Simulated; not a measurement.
The input:

```
crystal:
  lattice:
    - [3.5160648528, 0.0, 0.0]
    - [0.0, 3.5160648528, 0.0]
    - [0.0, 0.0, 12.9872520295]
  atoms:
    - { symbol: Ge, position: [0.0, 0.0, 0.5] }
    - { symbol: Ge, position: [0.5, 0.5, 0.0] }
    - { symbol: S, position: [0.0, 0.5, 0.8903904084] }
    - { symbol: S, position: [0.0, 0.5, 0.3903904084] }
    - { symbol: S, position: [0.5, 0.0, 0.6096095916] }
    - { symbol: S, position: [0.5, 0.0, 0.1096095916] }
basis:
  ecutwfc: 500
kpoints:
  mp_grid: { grid: [8, 8, 2] }
  band_path:
    path:
      - [[0.0, 0.0, 0.0], [0.0, 0.5, 0.0], [0.5, 0.5, 0.0], [0.0, 0.0, 0.0], [0.0, 0.0, 0.5], [0.0, 0.5, 0.5], [0.5, 0.5, 0.5], [0.0, 0.0, 0.5]]
      - [[0.0, 0.5, 0.0], [0.0, 0.5, 0.5]]
      - [[0.5, 0.5, 0.0], [0.5, 0.5, 0.5]]
    npoints: 14
hamiltonian:
  xc: r2scan
scf:
  occupations: { method: gaussian, width: 0.02 }
  n_extra_bands: 15
output:
  forces: true
  stress: true
  eigenvalues: true
  populations: true
  dos: { projected: true, de: 0.02, nscf_kmesh: { grid: [12, 12, 3] } }
  bader: true
  write_density: true
  write_potential: true
  elf: true
  volumetric_format: npy
```

Launched with:
```bash
dft run input.yaml --threads 1 --pin off --max-ram 2560MiB --backend cpu --events-out ev --progress --plain --runs-dir out
```

Predict the main features of the band structure and density of states. The path is Γ–X–M–Γ–Z–R–A–Z|X–R|M–A.

A semiconductor. The gap along this path is 1.45 eV and indirect, from the valence-band top at X to the conduction-band bottom at Γ; the smallest direct gap is 1.82 eV, at Γ. Two bands meet at the valence-band top at X: it is doubly degenerate (spin aside). The top valence band spans 1.7 eV and the lowest conduction band 1.8 eV. The direct gaps are 1.82 eV at Γ, 1.92 eV at X and 4.01 eV at A.

The atoms aren't at rest in this cell (largest force 0.3 eV/Å), so the relaxed material can differ.

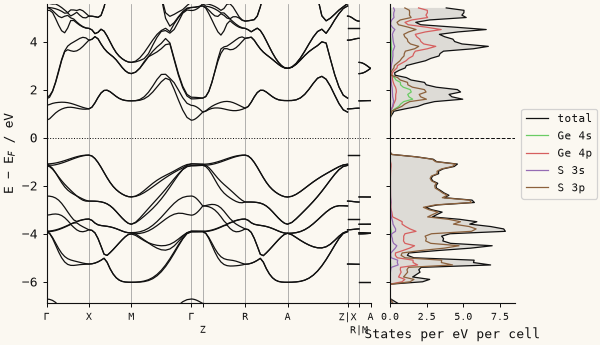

Band structure and density of states. Energies are counted from the Fermi level. The partial curves are projected on Löwdin-orthogonalised atomic shells.

The r2SCAN single point behind this (6 atoms in its input) took 2.3 min of wall time on one thread of Intel Xeon at 2.7 GHz, with a peak memory of 0.99 GiB. The host was shared, so the time is rough. The program was a development build.
